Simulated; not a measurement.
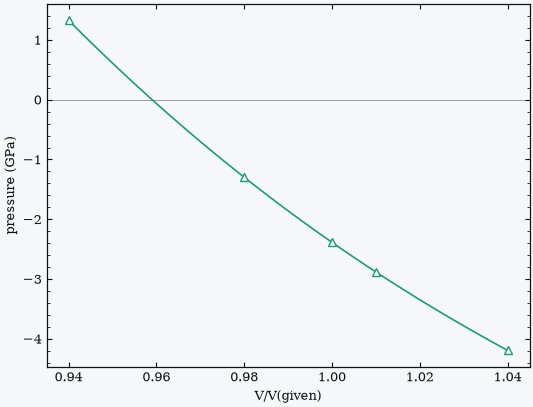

The plot gives the computed pressure against V/V(given) for SnSb, space group R-3m (No. 166).

The given structure:
```xyz
2
Lattice="2.1534 1.2433 3.5737 -2.1534 1.2433 3.5737 0.0000 -2.4865 3.5737" Properties=species:S:1:pos:R:3 pbc="T T T"
Sn    0.0000    0.0000    0.0000
Sb    0.0000    0.0000    5.3606
```

How it was computed, with an electronic-structure code: periodic Kohn-Sham DFT of a crystal at fixed atoms, scaled to the stated factor times the given cell; pressure positive in compression. Level: LDA.

- method: frozen-core PAW
- relativity: scalar
- k mesh: 12×12×12
- occupations: Fermi–Dirac
- smearing width: 0.05 eV
- wave cutoff: 420 eV
- PAW set: soft_2

V(given) is 28.70 Å³/atom.

From this curve and the settings, what does the calculation give for the largest field gradient Vzz at the same points?

The largest field gradient Vzz falls from 0.593 1e21 V/m² at V/V(given) 0.94 to 0.412 1e21 V/m² at 1.04.

```csv
V/V(given),largest field gradient Vzz (1e21 V/m²)
0.94,0.593
0.98,0.507
1.00,0.471
1.01,0.455
1.04,0.412
```

Caveats: PAW files made with PBE; field gradient without spin-orbit coupling on heavy atoms; no gap: field gradients move with the k mesh; no spin-orbit coupling on heavy atoms; shape and atomic fractions are frozen while scaling, which makes layered, chain and framework solids too stiff.

Cost: 5 timed runs behind this (inputs of 2 atoms) took 12 to 26 s of wall time each (median 15 s), on one thread of Arm Neoverse V1. Launch command: `dft run input.yaml --threads 1 --pin off --max-ram 3072MiB --backend cpu --events-out ev --progress --plain --runs-dir out`. The hosts were shared, and the program was a development build.
